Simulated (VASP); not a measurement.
## WS$_{2}$: geometry relaxation (part 1 of 6)

System: WS$_{2}$ (9 atoms in the cell).
Method: Kohn-Sham DFT of a periodic cell, r2SCAN, VASP PAW PBE potentials, recommended (VASP 6.6.1).

The structure derives from a Materials Project entry. The run did not end well.

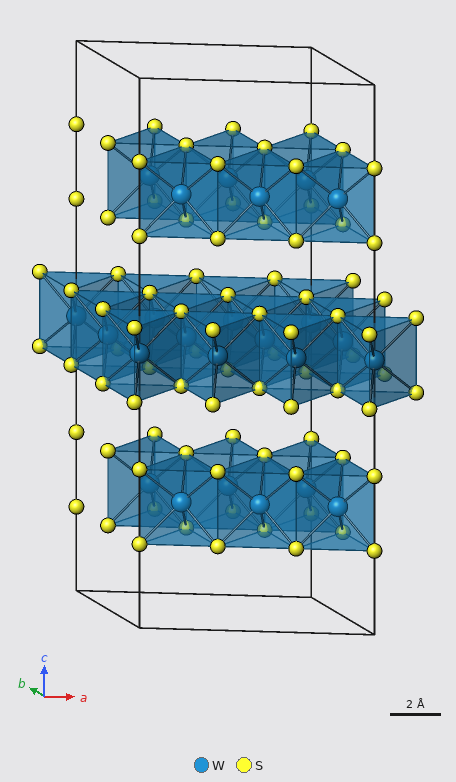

**Figure 1.** The structure as given in the input (polyhedral view of the 3 × 2 repeat of the cell, with the vacuum cut short, seen slightly off an axis; polyhedra are completed across the faces of the cell). An atom can appear more than once, as a periodic image.

INCAR
```
SYSTEM = WS2
PREC     = Accurate       ! precision mode
ENCUT    = 600            ! plane-wave cutoff, eV
EDIFF    = 1E-7           ! SCF threshold, eV
ISMEAR   = 0              ! smearing method
SIGMA    = 0.02           ! smearing width, eV
LREAL    = .FALSE.        ! projectors in reciprocal space
LASPH    = .TRUE.         ! aspherical terms in the spheres
NELM     = 60             ! most SCF steps
ALGO     = Normal         ! electronic algorithm
ISIF     = 3              ! what is computed and relaxed
LWAVE    = .FALSE.        ! write WAVECAR
LCHARG   = .FALSE.        ! write CHGCAR
METAGGA  = R2SCAN         ! meta-GGA
LMIXTAU  = .TRUE.       
IBRION   = 2              ! ionic algorithm
NSW      = 40             ! ionic steps
EDIFFG   = -0.005         ! ionic threshold
KPAR     = 4
```

KPOINTS
```
Automatic mesh
0
G
  8 8 1
  0 0 0
```

POSCAR
```
WS2
1.0
    3.1829541699      0.0000000000      0.0000000000
   -1.5914770850      2.7565191702      0.0000000000
    0.0000000000      0.0000000000     28.5322178600
W S
3 6
Direct
    0.6666666667      0.3333333333      0.4343616800
    0.6666666667      0.3333333333      0.8855337800
    0.0000000000      0.0000000000      0.6592864300
    0.6666666667      0.3333333333      0.6046252100
    0.0000000000      0.0000000000      0.3797102500
    0.0000000000      0.0000000000      0.8308482800
    0.6666666667      0.3333333333      0.7139522100
    0.0000000000      0.0000000000      0.4890304200
    0.0000000000      0.0000000000      0.9401857300
```

Hardware: 4 threads of Intel Xeon (Granite Rapids), 64 GiB of memory available, shared host.

Command:
```bash
cat potpaw_PBE.64/W_sv/POTCAR potpaw_PBE.64/S/POTCAR > POTCAR
mpirun -np 4 vasp_std > vasp.out
```

OSZICAR
```
N       E                     dE             d eps       ncg     rms          rms(c)
DAV:   1     0.738839671642E+03    0.73884E+03   -0.45528E+04  1056   0.177E+03
DAV:   2    -0.162639046673E+03   -0.90148E+03   -0.87860E+03  1102   0.450E+02
DAV:   3    -0.230123667094E+03   -0.67485E+02   -0.66518E+02  1148   0.113E+02
DAV:   4    -0.232716600919E+03   -0.25929E+01   -0.25822E+01  1176   0.221E+01
DAV:   5    -0.232821885757E+03   -0.10528E+00   -0.10516E+00  1302   0.435E+00    0.489E+01
DAV:   6    -0.223883868590E+03    0.89380E+01   -0.19040E+01  1166   0.262E+01    0.213E+01
DAV:   7    -0.217277759127E+03    0.66061E+01   -0.50412E+00  1144   0.103E+01    0.548E+00
DAV:   8    -0.220317445159E+03   -0.30397E+01   -0.13049E+00  1112   0.663E+00    0.358E+00
DAV:   9    -0.218016180859E+03    0.23013E+01   -0.13648E-01  1084   0.242E+00    0.151E+00
DAV:  10    -0.217683761837E+03    0.33242E+00   -0.44067E-02  1152   0.114E+00    0.449E-01
DAV:  11    -0.215853934006E+03    0.18298E+01   -0.53983E-02  1040   0.188E+00    0.238E-01
DAV:  12    -0.215620323946E+03    0.23361E+00   -0.32358E-03  1200   0.437E-01    0.126E-01
DAV:  13    -0.215263426381E+03    0.35690E+00   -0.26162E-03  1056   0.439E-01    0.121E-01
DAV:  14    -0.214338877660E+03    0.92455E+00   -0.21417E-02  1056   0.119E+00    0.142E-01
DAV:  15    -0.214162346354E+03    0.17653E+00   -0.13195E-03  1120   0.270E-01    0.116E-01
DAV:  16    -0.213097310032E+03    0.10650E+01   -0.39070E-02  1014   0.151E+00    0.124E-01
DAV:  17    -0.213133049675E+03   -0.35740E-01   -0.50734E-04  1176   0.126E-01    0.952E-02
DAV:  18    -0.212841912781E+03    0.29114E+00   -0.36502E-03  1044   0.435E-01    0.999E-02
DAV:  19    -0.211983198798E+03    0.85871E+00   -0.35992E-02   962   0.127E+00    0.224E-01
DAV:  20    -0.211903302344E+03    0.79896E-01   -0.11385E-03  1168   0.192E-01    0.173E-01
DAV:  21    -0.212118756218E+03   -0.21545E+00   -0.28216E-03  1000   0.336E-01    0.249E-01
DAV:  22    -0.212017175653E+03    0.10158E+00   -0.65157E-04  1044   0.164E-01    0.365E-01
DAV:  23    -0.212215504912E+03   -0.19833E+00   -0.29071E-03  1014   0.349E-01    0.256E-01
DAV:  24    -0.211285595465E+03    0.92991E+00   -0.53126E-02   932   0.147E+00    0.640E-01
DAV:  25    -0.210917681211E+03    0.36791E+00   -0.16819E-02  1036   0.825E-01    0.652E-01
DAV:  26    -0.210904935484E+03    0.12746E-01   -0.37031E-04  1232   0.858E-02    0.683E-01
DAV:  27    -0.210681144212E+03    0.22379E+00   -0.15521E-02   992   0.794E-01    0.695E-01
DAV:  28    -0.210356802071E+03    0.32434E+00   -0.91918E-02  1000   0.183E+00    0.595E-01
DAV:  29    -0.210226079701E+03    0.13072E+00   -0.40954E-02  1024   0.120E+00    0.621E-01
DAV:  30    -0.210135785546E+03    0.90294E-01   -0.13267E-02  1100   0.643E-01    0.636E-01
DAV:  31    -0.210064907238E+03    0.70878E-01   -0.87995E-03   986   0.513E-01    0.603E-01
DAV:  32    -0.209974254433E+03    0.90653E-01   -0.30520E-02   968   0.109E+00    0.587E-01
DAV:  33    -0.209972629294E+03    0.16251E-02   -0.71740E-04  1232   0.140E-01    0.591E-01
DAV:  34    -0.209992079932E+03   -0.19451E-01   -0.95181E-03   950   0.659E-01    0.570E-01
DAV:  35    -0.209980512081E+03    0.11568E-01   -0.78870E-04   990   0.190E-01    0.566E-01
DAV:  36    -0.209978121929E+03    0.23902E-02   -0.10554E-03   946   0.216E-01    0.566E-01
DAV:  37    -0.210191372899E+03   -0.21325E+00   -0.86143E-02   944   0.156E+00    0.479E-01
DAV:  38    -0.210173801867E+03    0.17571E-01   -0.14089E-03  1036   0.195E-01    0.475E-01
DAV:  39    -0.210160452759E+03    0.13349E-01   -0.37209E-04  1062   0.109E-01    0.482E-01
DAV:  40    -0.210147565729E+03    0.12887E-01   -0.61336E-04   980   0.142E-01    0.458E-01
DAV:  41    -0.210197442222E+03   -0.49876E-01   -0.53437E-03   962   0.440E-01    0.426E-01
DAV:  42    -0.210164380349E+03    0.33062E-01   -0.31396E-03   956   0.360E-01    0.433E-01
DAV:  43    -0.210155622308E+03    0.87580E-02   -0.34776E-04  1022   0.130E-01    0.458E-01
DAV:  44    -0.210164067690E+03   -0.84454E-02   -0.14795E-04   998   0.787E-02    0.472E-01
DAV:  45    -0.210148676424E+03    0.15391E-01   -0.73258E-04   956   0.182E-01    0.490E-01
DAV:  46    -0.210217127694E+03   -0.68451E-01   -0.13464E-02   932   0.709E-01    0.449E-01
DAV:  47    -0.210240583020E+03   -0.23455E-01   -0.19831E-03  1040   0.259E-01    0.441E-01
DAV:  48    -0.210242305540E+03   -0.17225E-02   -0.38309E-05  1242   0.266E-02    0.440E-01
DAV:  49    -0.210235760171E+03    0.65454E-02   -0.16283E-04   992   0.824E-02    0.442E-01
DAV:  50    -0.210223161012E+03    0.12599E-01   -0.33810E-04  1040   0.959E-02    0.422E-01
DAV:  51    -0.210716025508E+03   -0.49286E+00   -0.22062E-01  1022   0.255E+00    0.569E-01
DAV:  52    -0.210673075058E+03    0.42950E-01   -0.29656E-03  1130   0.286E-01    0.569E-01
DAV:  53    -0.210541241570E+03    0.13183E+00   -0.78437E-03   932   0.583E-01    0.505E-01
DAV:  54    -0.210518322644E+03    0.22919E-01   -0.63762E-04  1184   0.148E-01    0.540E-01
DAV:  55    -0.210460326637E+03    0.57996E-01   -0.58634E-03   926   0.503E-01    0.496E-01
DAV:  56    -0.210840448991E+03   -0.38012E+00   -0.61726E-02   950   0.155E+00    0.967E-01
DAV:  57    -0.210809792253E+03    0.30657E-01   -0.18035E-03  1112   0.201E-01    0.982E-01
DAV:  58    -0.210665837227E+03    0.14396E+00   -0.55218E-03   962   0.474E-01    0.931E-01
DAV:  59    -0.210420613742E+03    0.24522E+00   -0.37579E-02  1010   0.109E+00    0.652E-01
DAV:  60    -0.210256788986E+03    0.16382E+00   -0.33664E-02   926   0.118E+00
   1 F= -.21025679E+03 E0= -.21025679E+03  d E =-.210257E+03
       N       E                     dE             d eps       ncg     rms          rms(c)
DAV:   1    -0.213970789621E+03   -0.35502E+01   -0.11405E+02   972   0.806E+01    0.207E+01
DAV:   2    -0.210138701639E+03    0.38321E+01   -0.17061E+01  1060   0.242E+01    0.817E+00
DAV:   3    -0.209539745515E+03    0.59896E+00   -0.37129E+00  1086   0.736E+00    0.328E+00
DAV:   4    -0.209476665318E+03    0.63080E-01   -0.49757E-01  1032   0.388E+00    0.131E+00
DAV:   5    -0.209459232994E+03    0.17432E-01   -0.13560E-01  1184   0.181E+00    0.120E+00
DAV:   6    -0.209468362881E+03   -0.91299E-02   -0.43756E-02  1126   0.111E+00    0.531E-01
DAV:   7    -0.209445018334E+03    0.23345E-01   -0.18955E-02   998   0.997E-01    0.282E-01
DAV:   8    -0.209459605547E+03   -0.14587E-01   -0.70123E-03  1026   0.567E-01    0.207E-01
DAV:   9    -0.209450096734E+03    0.95088E-02   -0.30082E-03  1000   0.390E-01    0.718E-02
DAV:  10    -0.209455739571E+03   -0.56428E-02   -0.15088E-03  1090   0.268E-01    0.248E-02
DAV:  11    -0.209453234133E+03    0.25054E-02   -0.32184E-04  1066   0.130E-01    0.252E-02
DAV:  12    -0.209452667912E+03    0.56622E-03   -0.37523E-04  1064   0.144E-01    0.132E-02
DAV:  13    -0.209450708414E+03    0.19595E-02   -0.47843E-04   982   0.172E-01    0.123E-02
DAV:  14    -0.209446258435E+03    0.44500E-02   -0.17807E-03  1002   0.285E-01    0.166E-02
DAV:  15    -0.209445296881E+03    0.96155E-03   -0.11777E-03   974   0.251E-01    0.141E-02
DAV:  16    -0.209445224681E+03    0.72200E-04   -0.39548E-05  1140   0.451E-02    0.115E-02
DAV:  17    -0.209445284164E+03   -0.59483E-04   -0.18581E-06  1076   0.889E-03    0.124E-02
DAV:  18    -0.209444208317E+03    0.10758E-02   -0.74017E-04   956   0.200E-01    0.469E-03
DAV:  19    -0.209443608249E+03    0.60007E-03   -0.11013E-03   956   0.190E-01    0.761E-03
DAV:  20    -0.209443619382E+03   -0.11134E-04   -0.19095E-05  1020   0.202E-02    0.700E-03
DAV:  21    -0.209443616049E+03    0.33335E-05   -0.48456E-07   906   0.500E-03    0.700E-03
DAV:  22    -0.209443624478E+03   -0.84293E-05   -0.14247E-07   794   0.287E-03    0.708E-03
DAV:  23    -0.209443655262E+03   -0.30784E-04   -0.29930E-05   892   0.427E-02    0.869E-03
DAV:  24    -0.209443653253E+03    0.20084E-05   -0.30554E-07   872   0.258E-03    0.854E-03
DAV:  25    -0.209443665556E+03   -0.12303E-04   -0.16020E-05   892   0.302E-02    0.759E-03
DAV:  26    -0.209443753257E+03   -0.87701E-04   -0.25359E-05   876   0.363E-02    0.828E-03
DAV:  27    -0.209443598229E+03    0.15503E-03   -0.48412E-05   876   0.453E-02    0.227E-02
DAV:  28    -0.209443777729E+03   -0.17950E-03   -0.36298E-05   876   0.409E-02    0.254E-02
DAV:  29    -0.209443775139E+03    0.25900E-05   -0.15673E-06  1010   0.910E-03    0.249E-02
DAV:  30    -0.209443741471E+03    0.33669E-04   -0.19479E-06   896   0.112E-02    0.252E-02
DAV:  31    -0.209443715913E+03    0.25557E-04   -0.98660E-06   876   0.243E-02    0.248E-02
DAV:  32    -0.209443715584E+03    0.32974E-06   -0.18378E-07   832   0.299E-03    0.245E-02
DAV:  33    -0.209443698416E+03    0.17168E-04   -0.29121E-06   876   0.128E-02    0.237E-02
DAV:  34    -0.209443763274E+03   -0.64858E-04   -0.17990E-05   876   0.310E-02    0.203E-02
DAV:  35    -0.209443785068E+03   -0.21794E-04   -0.11077E-05   876   0.271E-02    0.194E-02
DAV:  36    -0.209443773199E+03    0.11870E-04   -0.35204E-06   892   0.154E-02    0.209E-02
DAV:  37    -0.209443802360E+03   -0.29161E-04   -0.64840E-06   884   0.202E-02    0.224E-02
DAV:  38    -0.209443801146E+03    0.12143E-05   -0.17861E-07   848   0.287E-03    0.220E-02
DAV:  39    -0.209443819569E+03   -0.18423E-04   -0.38524E-06   876   0.154E-02    0.213E-02
DAV:  40    -0.209443818647E+03    0.92196E-06   -0.18097E-07   814   0.335E-03    0.212E-02
DAV:  41    -0.209443817187E+03    0.14595E-05   -0.24123E-07   754   0.380E-03    0.214E-02
DAV:  42    -0.209443799858E+03    0.17329E-04   -0.71979E-06   876   0.210E-02    0.166E-02
DAV:  43    -0.209443769978E+03    0.29880E-04   -0.11443E-05   876   0.266E-02    0.134E-02
DAV:  44    -0.209443764593E+03    0.53850E-05   -0.17491E-05   876   0.325E-02    0.929E-03
DAV:  45    -0.209443785962E+03   -0.21369E-04   -0.61511E-06   876   0.193E-02    0.864E-03
DAV:  46    -0.209443774761E+03    0.11201E-04   -0.10479E-05   876   0.253E-02    0.645E-03
DAV:  47    -0.209443765524E+03    0.92370E-05   -0.95720E-06   876   0.246E-02    0.558E-03
DAV:  48    -0.209443773493E+03   -0.79689E-05   -0.34038E-06   876   0.143E-02    0.483E-03
DAV:  49    -0.209443774101E+03   -0.60776E-06   -0.17192E-06   876   0.104E-02    0.466E-03
DAV:  50    -0.209443786281E+03   -0.12180E-04   -0.15101E-06   876   0.100E-02    0.436E-03
DAV:  51    -0.209443788023E+03   -0.17424E-05   -0.34855E-06   876   0.142E-02    0.367E-03
DAV:  52    -0.209443801486E+03   -0.13463E-04   -0.34527E-06   876   0.144E-02    0.365E-03
DAV:  53    -0.209443818586E+03   -0.17101E-04   -0.57119E-06   876   0.174E-02    0.316E-03
DAV:  54    -0.209443834613E+03   -0.16027E-04   -0.56654E-06   876   0.171E-02    0.295E-03
DAV:  55    -0.209443848419E+03   -0.13805E-04   -0.29815E-06   876   0.125E-02    0.249E-03
DAV:  56    -0.209443857709E+03   -0.92906E-05   -0.43179E-06   876   0.149E-02    0.151E-03
DAV:  57    -0.209443863113E+03   -0.54040E-05   -0.18236E-06   876   0.100E-02    0.167E-03
DAV:  58    -0.209443875417E+03   -0.12304E-04   -0.25568E-06   876   0.115E-02    0.149E-03
DAV:  59    -0.209443883737E+03   -0.83199E-05   -0.24014E-06   876   0.110E-02    0.138E-03
DAV:  60    -0.209443888354E+03   -0.46166E-05   -0.94160E-07   890   0.723E-03
   2 F= -.20944389E+03 E0= -.20944389E+03  d E =0.812901E+00
       N       E                     dE             d eps       ncg     rms          rms(c)
DAV:   1    -0.212990623192E+03   -0.35467E+01   -0.79089E+01   958   0.635E+01    0.211E+01
DAV:   2    -0.210872254018E+03    0.21184E+01   -0.86498E+00  1032   0.185E+01    0.649E+00
DAV:   3    -0.210198618350E+03    0.67364E+00   -0.12060E+00  1032   0.544E+00    0.232E+00
DAV:   4    -0.210473481678E+03   -0.27486E+00   -0.18075E-01  1030   0.274E+00    0.175E+00
DAV:   5    -0.210162562267E+03    0.31092E+00   -0.15771E-01  1046   0.240E+00    0.108E+00
DAV:   6    -0.210337423011E+03   -0.17486E+00   -0.92693E-02  1046   0.202E+00    0.363E-01
DAV:   7    -0.210093836014E+03    0.24359E+00   -0.10814E-01   980   0.233E+00    0.179E-01
DAV:   8    -0.210023354718E+03    0.70481E-01   -0.36790E-02   980   0.137E+00    0.143E-01
DAV:   9    -0.209968336526E+03    0.55018E-01   -0.70986E-03  1028   0.639E-01    0.106E-01
DAV:  10    -0.209998432279E+03   -0.30096E-01   -0.49829E-03   988   0.542E-01    0.113E-01
DAV:  11    -0.209971943147E+03    0.26489E-01   -0.46312E-02   944   0.147E+00    0.981E-02
DAV:  12    -0.210037967791E+03   -0.66025E-01   -0.52550E-02   938   0.159E+00    0.124E-01
DAV:  13    -0.210036808446E+03    0.11593E-02   -0.17136E-03  1208   0.269E-01    0.736E-02
DAV:  14    -0.210046427739E+03   -0.96193E-02   -0.11014E-03  1006   0.255E-01    0.621E-02
DAV:  15    -0.210051240444E+03   -0.48127E-02   -0.13755E-03   972   0.283E-01    0.610E-02
DAV:  16    -0.210125265996E+03   -0.74026E-01   -0.20937E-02   932   0.111E+00    0.537E-02
DAV:  17    -0.210134901856E+03   -0.96359E-02   -0.16797E-03   944   0.311E-01    0.631E-02
DAV:  18    -0.210134155973E+03    0.74588E-03   -0.14145E-04  1080   0.811E-02    0.512E-02
DAV:  19    -0.210152354708E+03   -0.18199E-01   -0.14648E-03   950   0.310E-01    0.411E-02
DAV:  20    -0.210180931470E+03   -0.28577E-01   -0.65767E-03   944   0.610E-01    0.195E-02
DAV:  21    -0.210190846663E+03   -0.99152E-02   -0.26902E-03   980   0.396E-01    0.203E-02
DAV:  22    -0.210192325063E+03   -0.14784E-02   -0.90920E-04  1008   0.212E-01    0.107E-02
DAV:  23    -0.210193357364E+03   -0.10323E-02   -0.11533E-04  1080   0.762E-02    0.962E-03
DAV:  24    -0.210193234510E+03    0.12285E-03   -0.32303E-05  1110   0.405E-02    0.934E-03
DAV:  25    -0.210192754854E+03    0.47966E-03   -0.25168E-03   938   0.363E-01    0.867E-03
DAV:  26    -0.210193019255E+03   -0.26440E-03   -0.98530E-05  1088   0.640E-02    0.201E-02
DAV:  27    -0.210191882454E+03    0.11368E-02   -0.50199E-04   938   0.167E-01    0.167E-02
DAV:  28    -0.210191825743E+03    0.56710E-04   -0.16500E-05  1176   0.259E-02    0.189E-02
DAV:  29    -0.210191870005E+03   -0.44261E-04   -0.89340E-06   950   0.224E-02    0.202E-02
DAV:  30    -0.210191613441E+03    0.25656E-03   -0.21646E-05   954   0.367E-02    0.209E-02
DAV:  31    -0.210190408224E+03    0.12052E-02   -0.11688E-03   920   0.243E-01    0.171E-02
DAV:  32    -0.210189824087E+03    0.58414E-03   -0.65827E-04   932   0.185E-01    0.177E-02
DAV:  33    -0.210189786307E+03    0.37780E-04   -0.70529E-05  1026   0.627E-02    0.202E-02
DAV:  34    -0.210189706499E+03    0.79808E-04   -0.35409E-05   870   0.478E-02    0.227E-02
DAV:  35    -0.210189658674E+03    0.47825E-04   -0.16459E-05   924   0.331E-02    0.209E-02
DAV:  36    -0.210189734694E+03   -0.76021E-04   -0.43584E-05   852   0.517E-02    0.176E-02
DAV:  37    -0.210189771093E+03   -0.36399E-04   -0.45389E-05   852   0.456E-02    0.127E-02
DAV:  38    -0.210189687521E+03    0.83572E-04   -0.39023E-04   920   0.136E-01    0.156E-02
DAV:  39    -0.210189764962E+03   -0.77441E-04   -0.83568E-05   868   0.557E-02    0.161E-02
DAV:  40    -0.210189781469E+03   -0.16507E-04   -0.93289E-06   882   0.215E-02    0.173E-02
DAV:  41    -0.210189796913E+03   -0.15444E-04   -0.14087E-05   852   0.276E-02    0.159E-02
DAV:  42    -0.210189808837E+03   -0.11923E-04   -0.15281E-05   848   0.269E-02    0.120E-02
DAV:  43    -0.210189836903E+03   -0.28067E-04   -0.16236E-04   888   0.815E-02    0.134E-02
DAV:  44    -0.210189781891E+03    0.55013E-04   -0.14499E-05   876   0.273E-02    0.130E-02
DAV:  45    -0.210189715288E+03    0.66603E-04   -0.31680E-05   846   0.448E-02    0.133E-02
DAV:  46    -0.210189756139E+03   -0.40851E-04   -0.61760E-05   840   0.593E-02    0.112E-02
DAV:  47    -0.210189825115E+03   -0.68976E-04   -0.18495E-05   852   0.296E-02    0.960E-03
DAV:  48    -0.210189821873E+03    0.32425E-05   -0.19478E-06   882   0.966E-03    0.666E-03
DAV:  49    -0.210189882541E+03   -0.60669E-04   -0.45204E-05   846   0.393E-02    0.600E-03
DAV:  50    -0.210189869779E+03    0.12762E-04   -0.30973E-06   852   0.120E-02    0.620E-03
DAV:  51    -0.210189895469E+03   -0.25690E-04   -0.77301E-06   846   0.170E-02    0.525E-03
DAV:  52    -0.210189895179E+03    0.28928E-06   -0.98332E-06   902   0.164E-02    0.142E-03
DAV:  53    -0.210189898987E+03   -0.38077E-05   -0.49907E-06   846   0.145E-02    0.115E-03
DAV:  54    -0.210189894703E+03    0.42840E-05   -0.54748E-06   840   0.141E-02    0.133E-03
DAV:  55    -0.210189895271E+03   -0.56770E-06   -0.15001E-07   794   0.264E-03    0.152E-03
DAV:  56    -0.210189897353E+03   -0.20822E-05   -0.64964E-07   862   0.537E-03    0.129E-03
DAV:  57    -0.210189899362E+03   -0.20089E-05   -0.62283E-07   824   0.590E-03    0.876E-04
DAV:  58    -0.210189900433E+03   -0.10715E-05   -0.46014E-07   810   0.445E-03    0.108E-03
DAV:  59    -0.210189900552E+03   -0.11896E-06   -0.60516E-08   632   0.201E-03    0.969E-04
DAV:  60    -0.210189900662E+03   -0.10915E-06   -0.32562E-08   602   0.140E-03
   3 F= -.21018990E+03 E0= -.21018990E+03  d E =0.668883E-01
       N       E                     dE             d eps       ncg     rms          rms(c)
DAV:   1    -0.210206228371E+03   -0.16328E-01   -0.21645E-01   966   0.345E+00    0.109E+00
DAV:   2    -0.210199417251E+03    0.68111E-02   -0.28413E-02  1032   0.106E+00    0.357E-01
DAV:   3    -0.210198598799E+03    0.81845E-03   -0.39874E-03  1000   0.294E-01    0.112E-01
```

Time and hardware: the r2SCAN cell relaxation behind this (9 atoms in its input) was stopped at its time limit after 59 min of wall time on 4 MPI ranks of Intel Xeon 6975P-C (Granite Rapids). The machine was shared, so the time is rough.
